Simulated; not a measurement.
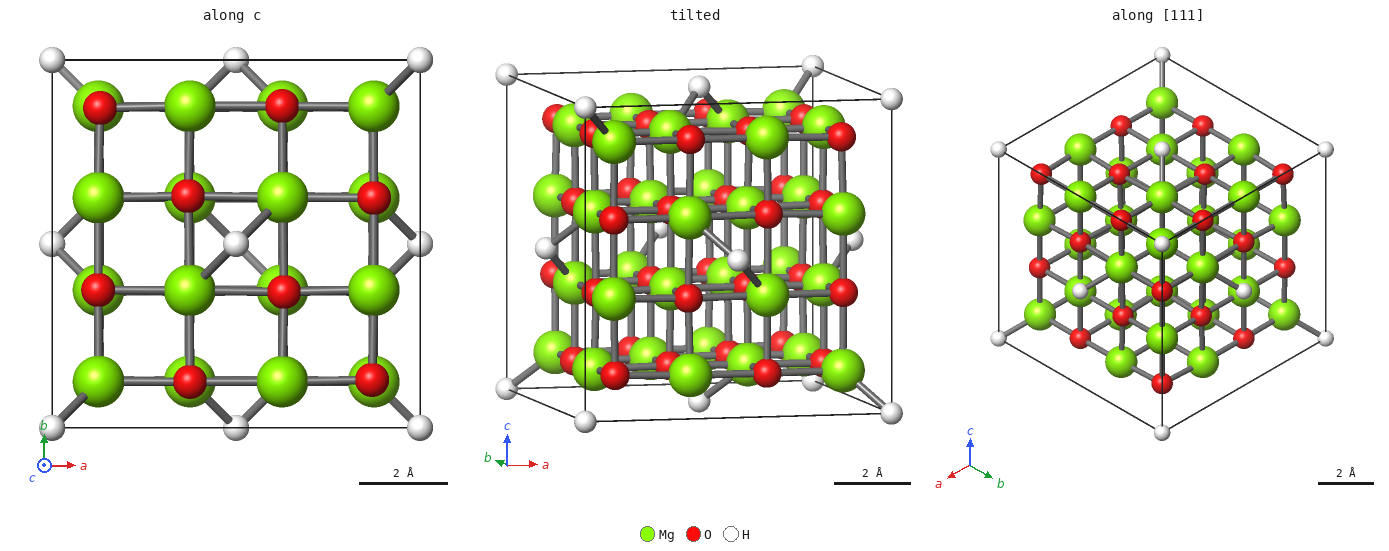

The figure gives a ball-and-stick picture of the atoms, viewed along the c axis, slightly off an axis and along [111]. The lines enclose the conventional unit cell; boundary atoms appear with their images.

Cell constants: a = 8.43 Å, b = 8.43 Å, c = 8.43 Å, α = 90.00°, β = 90.00°, γ = 90.00°.

Bonding distances used: H–Mg up to 2.34 Å, Mg–O up to 2.62 Å (cut-off distances).

The composition is Mg$_{8}$HO$_{8}$.

### What lattice type does the structure have?

Face-centred cubic.

### Give the coordination environment of O.

Six Mg in an octahedral arrangement at about 2.1 to 2.2 Å.

### In how many dimensions do the bonds extend?

The bonds build a three-dimensional framework.

The cell started as a structure listed in the Materials Project, repeated into a supercell with a point defect put in. Later steps of the study changed the cell or its atoms. It was run through an electronic-structure code as a DFT input.

Timing: the PBEsol path search behind this (17 atoms in its input) took 1.8 min (wall time) on 4 threads of Arm Neoverse V1, with a peak memory of 1.1 GiB. The host was shared, and the program was a development build.
